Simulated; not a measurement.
## Single-point calculation, with input and output: CrCuO$_{2}$ (part 2 of 2)

The same run, continued: CrCuO$_{2}$ (4 atoms in the cell); DFT LDA+U, scalar-relativistic, plane waves, PAW, Ueff = 3 eV on Cr atom 1 d; Ueff = 3 eV on Cu atom 2 d, spin-polarised; cutoff 420 eV, 7×7×7 k-mesh, Gaussian smearing of 0.05 eV, collinear spins. The structure derives from an entry of the Crystallography Open Database. It belongs to a series of runs on one base structure; here: random orbitals: harmonics, high filling.

Geometry of the input (Å; fractional positions):
```
1.4867  0.8583  5.7000
-1.4867  0.8583  5.7000
0.0000  -1.7167  5.7000
Cr 0.5000  0.5000  0.5000
Cu 0.0000  0.0000  0.0000
O  0.1079  0.1079  0.1079
O  0.8921  0.8921  0.8921
```

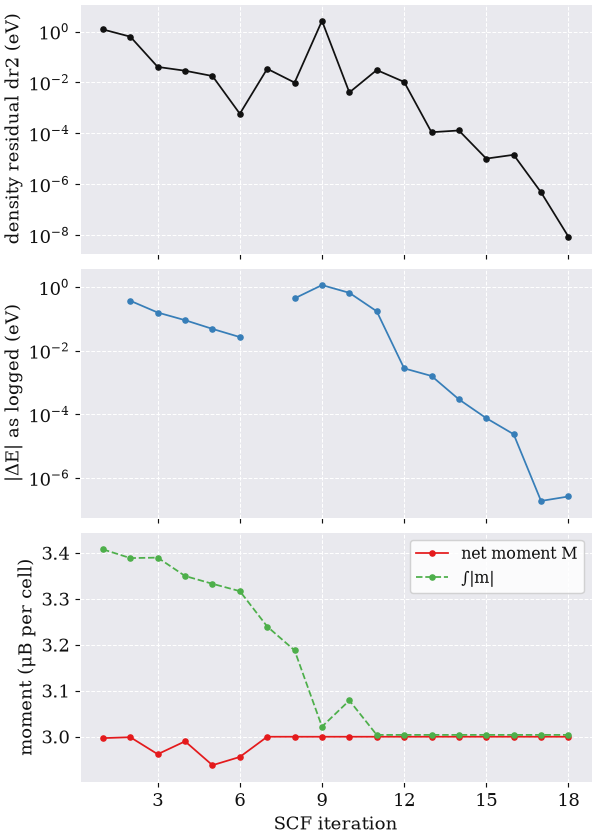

Figure 1. Convergence of the self-consistent field: density residual dr2, size of the energy change and magnetic moment against the SCF iteration. The residual falls unevenly and jumps up by a factor of two or more 3 times on the way down. The net moment stays at 3.0 μB per cell.

```
SCF converged after 18 iterations
Magnetization: 3.0000 μB (24.0000 up, 21.0000 down)
Absolute magnetization: 3.0010 μB (∫|ρ↑−ρ↓|, with the PAW one-centre terms)
Spin contamination: 0.0020 ħ² per cell (⟨S²⟩ above its minimum at these occupations)
Per-site moments (μB) at R_I (Å): [(2.2566807574812566, 0.8204702169048109), (0.030495274823550696, 0.7612409550824089), (0.07921015248292697, 0.76124095508241), (0.07921015248292688, 0.7612409550824089)]
Free energy (F): -10990.536278 eV
Harris-Foulkes:  -10990.536278 eV  (|F-HF|=4.49e-9)
Internal energy: -10990.536278 eV  (E = F + TS)
E sigma→0 (E₀):  -10990.536278 eV
Fermi energy:    11.809415 eV
--- Per-component energies (eV) ---
  E_band       = -684.836326
  E_kinetic    = 987.296980
  E_local      = -6900.466977  (includes V_loc(G=0)·N_el)
  E_nonlocal   = 582.226768
  E_hartree    = 2945.615459
  E_xc         = -369.233155
  E_vxc        = -475.316800  (∫ρ·V_xc dr)
  E_hubbard    = -0.971327  (on-site DFT+U / exact-exchange correction)
  E_vhub       = -1.942636  (the Hubbard potential's part of the band-sum identity)
  E_paw        = -3030.609487  (= ΣΔE_a)
  E_vpaw       = -767.874643  (= ΣTr[D̂ρ^β])
  E_aug_tail   = 0.005540  (compensation charges beyond the density's cutoff)
  E_ewald      = -5205.408706
  E_core_change = 1.008628  (= ΣΔE_core)
  E_smearing   = -0.000000  (= −TS)
  E_closure    = -0.000000  (closes the sum)
  Σ components = -10990.536278   (vs F -10990.536278, Δ=0.00e0)
DFT+U double counting: amf (around mean field; hamiltonian.hubbard.double_counting)
--- Specified on-site occupations, and those of the state reported ---
  electrons in the specified blocks: 12.7500 specified, 14.0749 found
  site 1 (l=d) ↑: largest change of an orbital's occupation 0.8307; electrons 3.9000 specified, 4.8267 found; spectral distance 0.8321
  site 0 (l=d) ↑: largest change of an orbital's occupation 0.6783; electrons 3.9000 specified, 3.5389 found; spectral distance 0.7312
  site 0 (l=d) ↓: largest change of an orbital's occupation 0.2626; electrons 0.1000 specified, 0.9023 found; spectral distance 0.4047
  site 1 (l=d) ↓: largest change of an orbital's occupation 0.1312; electrons 4.8500 specified, 4.8070 found; spectral distance 0.1385
--- Forces (eV/Å), atoms counted from 1 ---
  atom   1  Cr     0.00000000     0.00000000     0.00000000
  atom   2  Cu     0.00000000     0.00000000     0.00000000
  atom   3  O      0.00000000     0.00002282    -0.05329326
  atom   4  O      0.00000000    -0.00002282     0.05329326
  max |Σ_I F_I| component: 6.94e-18 eV/Å
--- Stress (GPa, compression-positive) ---
       -7.658487       0.000000       0.000000
        0.000000      -7.658403       0.000146
        0.000000       0.000242     -14.238292
  P = ⅓ Tr σ = -9.8517 GPa (-98.517 kbar)
--- Band table (eV; the first three rows and the last of 200) ---
  k-point 0 ↑: bands = ["-99.8568", "-60.9752", "-57.8977", "-57.5712", "-57.5712", "-32.6350", "-32.5851", "-32.5851", "-8.6292", "-7.0562", "2.9091", "5.7636", "5.7636", "7.3262", "7.5814", "8.5692", "8.5693", "9.1008", "9.1008", "9.2550", "9.2550", "9.9089", "9.9089", "10.1254", "13.6007", "14.8787", "14.8787", "17.9102", "19.8445", "23.7898"]
  k-point 1 ↑: bands = ["-99.8566", "-60.9701", "-57.8974", "-57.5735", "-57.5718", "-32.6283", "-32.6218", "-32.5932", "-8.4209", "-7.0416", "3.2149", "5.2017", "5.9204", "7.0789", "7.7090", "8.0212", "8.2559", "9.1080", "9.2439", "9.3153", "9.3253", "10.0601", "10.2361", "10.2623", "13.8115", "14.4980", "14.7956", "18.7269", "20.3071", "24.2332"]
  k-point 2 ↑: bands = ["-99.8561", "-60.9598", "-57.8968", "-57.5788", "-57.5732", "-32.7038", "-32.6131", "-32.6112", "-7.9125", "-7.0408", "3.9496", "4.5263", "5.8122", "6.2669", "7.3317", "7.4789", "8.5217", "9.2361", "9.4246", "9.4783", "9.5300", "10.2121", "10.4922", "10.5384", "13.8750", "14.4089", "14.6913", "20.0588", "20.2802", "22.2305"]
  k-point 99 ↓: bands = ["-99.8223", "-58.2720", "-57.8507", "-57.5464", "-57.5447", "-30.0303", "-29.9966", "-29.9611", "-8.0390", "-7.0840", "4.9048", "5.0260", "6.2780", "6.9135", "7.3486", "7.8160", "8.0826", "9.1161", "9.2794", "10.0091", "10.1520", "12.9069", "13.2913", "13.8689", "14.1044", "15.0626", "15.5337", "17.8478", "21.3825", "24.8686"]
Occupation matrices written to [file]
--- Löwdin populations: 4 sites ---
  site symbol       q [e]    m [muB]
     0     Cr     12.8359     2.6661
     1     Cu     18.4311     0.0662
     2      O      6.7717     0.1145
     3      O      6.7717     0.1145
  spilling = 0.004211 (of n_electrons = 45.000000)
--- Occupation matrices: 2 shells (run DFT+U table (all-electron-ortho-atomic); ε = 6.31e-3) ---
  Cr0 d_3D: site group D3d (-3m)
  Cr0 d_3D up     Tr n = 3.5389  λ = 0.292 0.292 0.985 0.985 0.986  [2× yz 0.32 Eg(1.00) | 3× z2 0.33 Eg(0.67)]
  Cr0 d_3D dn     Tr n = 0.9023  λ = 0.098 0.120 0.120 0.283 0.283  [z2 1.00 A1g(1.00) | 2× xy 0.30 Eg(1.00) | 2× xz 0.30 Eg(1.00)]
  specified occupation → Cr0 d_3D up: matrix, ‖Δ‖_F = 1.0099, Tr Δ = +0.3611, displaced = 0.8637, d_λ = 0.7312; orbital distance = 0.9320
  specified occupation → Cr0 d_3D dn: matrix, ‖Δ‖_F = 0.4047, Tr Δ = -0.8023, displaced = 0.4011, d_λ = 0.4047; orbital distance = 0.0000
  Cu1 d_3D: site group D3d (-3m)
  Cu1 d_3D up     Tr n = 4.8267  λ = 0.851 0.993 0.993 0.995 0.995  [z2 1.00 A1g(1.00) | 4× xz 0.25 Eg(1.00)]
  Cu1 d_3D dn     Tr n = 4.8070  λ = 0.839 0.990 0.990 0.994 0.994  [z2 1.00 A1g(1.00) | 4× xz 0.25 Eg(1.00)]
  specified occupation → Cu1 d_3D up: matrix, ‖Δ‖_F = 0.8321, Tr Δ = -0.9267, displaced = 0.4634, d_λ = 0.8321; orbital distance = 0.0000
  specified occupation → Cu1 d_3D dn: matrix, ‖Δ‖_F = 0.1385, Tr Δ = +0.0430, displaced = 0.1097, d_λ = 0.1385; orbital distance = 0.0000
  Tr n, λ and their labels are of the run-group-symmetrised matrices; stabiliser: 12 of 24 elements of G0×{1,Θ} (closed), max defect 5.0e-5 at τ = 1.3e-3
```

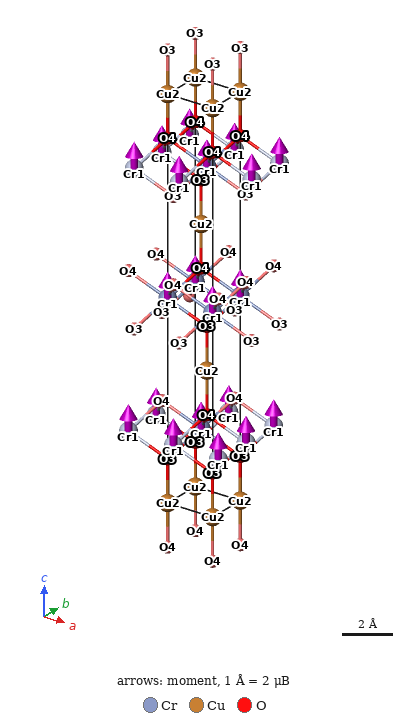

Figure 2. Magnetic moments of the sites as pink arrows (ball-and-stick view of the cell 3 times as large as that of the calculation, set on its symmetry axes, seen slightly off an axis; neighbours outside the cell are drawn fainter; atoms are numbered from 1 in the order of the input); small moments hardly show. The run is collinear, so the axis drawn is arbitrary. Site moments: Cr1 (2.26 μB); O3, O4 (0.08 μB). They are counted near the atoms and needn't add up to the moment of the cell.

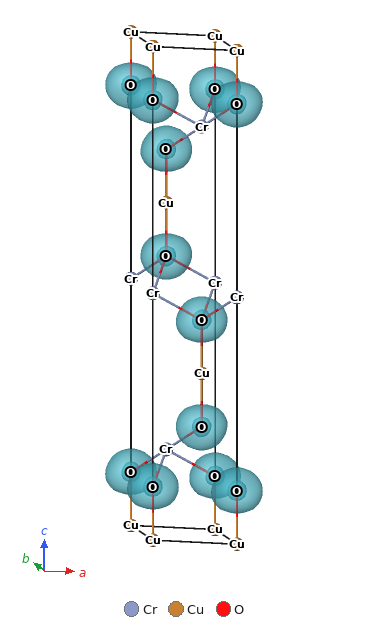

Figure 3. Isosurface of the electron localisation function at 0.65 (cyan), seen slightly off an axis. Core shells and regions of very low density are left out. Sticks mark near contacts. The outline is the cell set on symmetry axes. Values along the shortest contacts: Cu–O (1.85 Å): the ELF is about 0.25 at the midpoint. Cr–O (1.99 Å): the ELF is about 0.20 at the midpoint. The fields are those of the smooth PAW valence density.

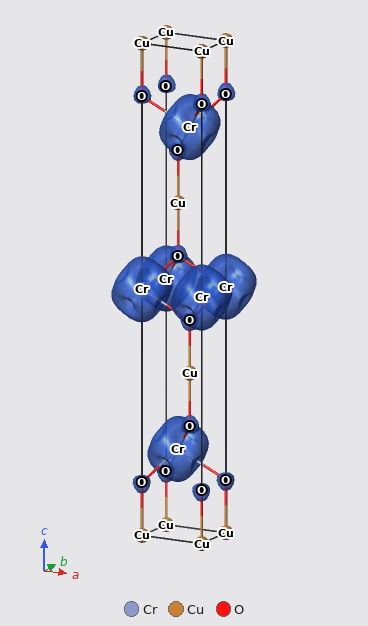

Figure 4. Isosurface of the spin density at +0.1 e/Å³ (blue), seen slightly off an axis. Sticks mark near contacts. The outline is the cell set on symmetry axes. The cell of the calculation (4 atoms) carries 3.0 μB net.

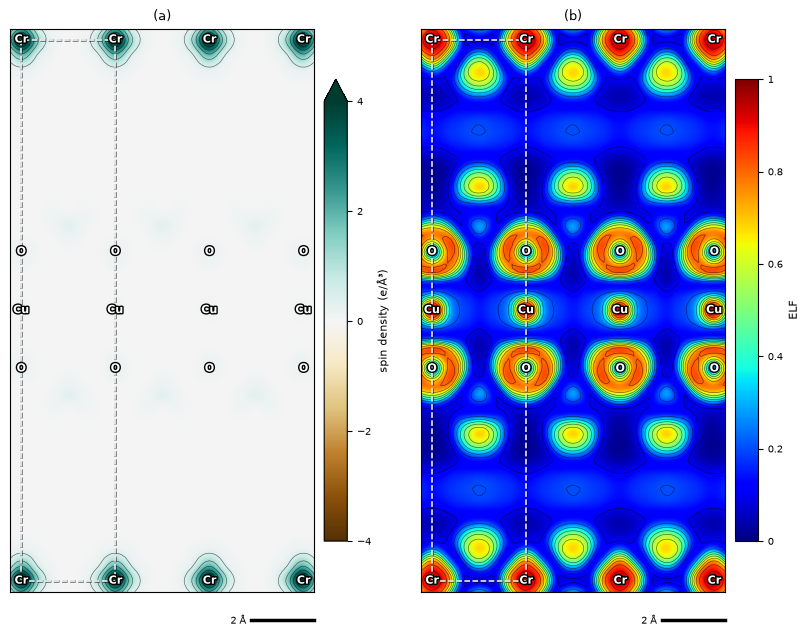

Figure 5. (a) spin density (up minus down); (b) ELF on the (010) plane of the conventional cell. Cu–O (1.85 Å): the ELF is about 0.25 at the midpoint. The strong features right at Cr and Cu lie inside the PAW spheres (semicore, d or f shells) and say nothing about bonding. The cell of the calculation (4 atoms) carries 3.0 μB net.

The run behind this (4 atoms in its input) took 16 s on 2 threads of Arm Neoverse V2, with a peak memory of 0.55 GiB. Command: `dft run input.yaml --threads 2 --pin off --max-ram 3072MiB --backend cpu --events-out ev --progress --plain --runs-dir out`. The host was shared, so the time is rough. The program was a development build.
